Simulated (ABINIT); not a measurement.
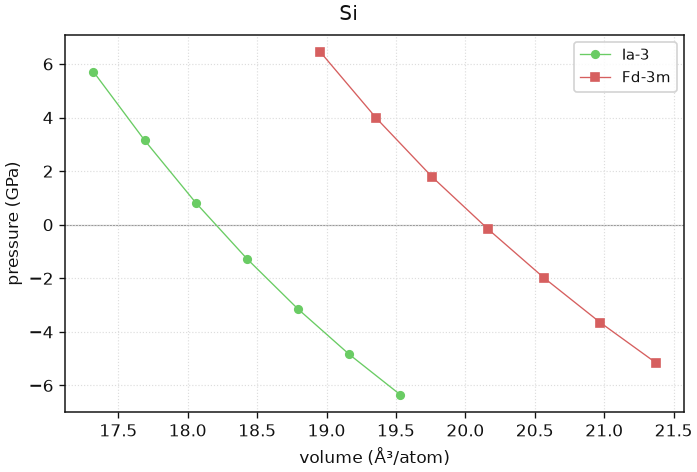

Plotted: pressure against volume, with one curve for each structure, for Si.

Method: plane-wave DFT, no spin polarisation; energies at scaled volumes of the given cell, shape and fractions fixed, counted from the fit's minimum, third-order Birch-Murnaghan fit (ABINIT 10.8.3). Level: r2SCAN.

```tsv
setting	value
occupations	Fermi–Dirac
smearing width	0.05 eV
potentials	JTH PAW PBE v2.0
wave cutoff	489.8 eV
```

Settings that differ: Ia-3: k mesh 3×3×3; Fd-3m: k mesh 8×8×8.

### Order the curves by fitted equilibrium volume, smallest first.

Ia-3 18.222, Fd-3m 20.148 Å³/atom.

### Order the curves by fitted bulk modulus, smallest first.

Fd-3m 94.3, Ia-3 104.0 GPa.

### For Ia-3: what does the pressure do across the range?

It falls from 5.71 GPa at volume 17.32 Å³/atom to −6.35 GPa at 19.53 Å³/atom, and changes sign near 18.20 Å³/atom.

### For Fd-3m: read off the course of the pressure.

It falls from 6.45 GPa at volume 18.95 Å³/atom to −5.16 GPa at 21.37 Å³/atom, and changes sign near 20.13 Å³/atom.

Note: coarse k mesh (Ia-3); pressures at fixed basis lie under the slope of the energies; the atomic fractions, and in a volume scan the shape, are frozen while scaling, which makes layered, chain and framework solids too stiff.

Of two timed runs behind this (r2SCAN equation of state; inputs of 2 to 8 atoms), the shorter took 5.4 min of wall time and the longer 6.7 min, on 1 to 4 threads or MPI ranks of Arm Neoverse V2 or Intel Xeon Platinum 8375C (Ice Lake). Launch command of the longer: `mpirun --bind-to none -np 4 abinit run.abi > log 2>&1`. The hosts were shared, so the times are rough.
